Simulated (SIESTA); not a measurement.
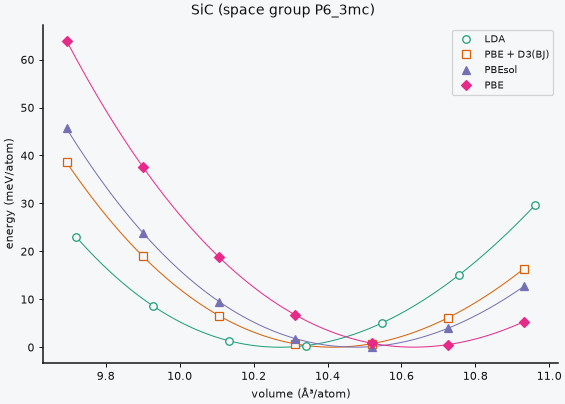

The figure shows the energy against volume, with one curve for each functional, for SiC (space group P6_3mc).

Method: DFT in numerical atomic orbitals with pseudopotentials, no spin polarisation; energies at scaled volumes of the given cell, shape and fractions fixed, counted from the fit's minimum, third-order Birch-Murnaghan fit (SIESTA 5.4.2). All runs: no spin polarisation.

occupations Fermi–Dirac; smearing width 0.05 eV; potentials PseudoDojo 0.4 standard, converted to PSML, two zetas on semicore shells.

Settings that differ: LDA: k mesh 10×10×5; PBE + D3(BJ): k mesh 10×10×3; PBEsol: k mesh 8×8×2; PBE: k mesh 10×10×3.

Tabulate the plotted points.

LDA:
```tsv
volume (Å³/atom)	energy (meV/atom)
9.72	22.96
9.93	8.64
10.13	1.32
10.34	0.33
10.55	5.08
10.75	15.00
10.96	29.62
```

PBE + D3(BJ):
```tsv
volume (Å³/atom)	energy (meV/atom)
9.69	38.59
9.90	18.94
10.11	6.58
10.31	0.74
10.52	0.70
10.73	6.09
10.93	16.39
```

PBEsol:
```tsv
volume (Å³/atom)	energy (meV/atom)
9.69	45.65
9.90	23.90
10.11	9.52
10.31	1.81
10.52	0.11
10.73	3.91
10.93	12.69
```

PBE:
```tsv
volume (Å³/atom)	energy (meV/atom)
9.69	63.96
9.90	37.59
10.11	18.79
10.31	6.78
10.52	0.80
10.73	0.50
10.93	5.33
```

Caveats: mulliken charges mean little with such far-reaching orbitals (PBEsol, PBE); the atomic fractions, and in a volume scan the shape, are frozen while scaling, which makes layered, chain and framework solids too stiff.

Wall time of the runs: PBEsol single point (7 runs, 8 atoms), 87 s to 1.7 min each; PBE single point (7 runs, 8 atoms), 2.1 to 2.4 min each; PBE+D3(BJ) equation of state (8 atoms), 7.4 min; PBEsol equation of state (8 atoms), 11 min; LDA equation of state (4 atoms), 11 min; PBE equation of state (8 atoms), 16 min. They ran on one thread of various AMD EPYC, Arm Neoverse and Intel Xeon processors. Each time covers all that its run computed. The hosts were shared, so the times are rough.
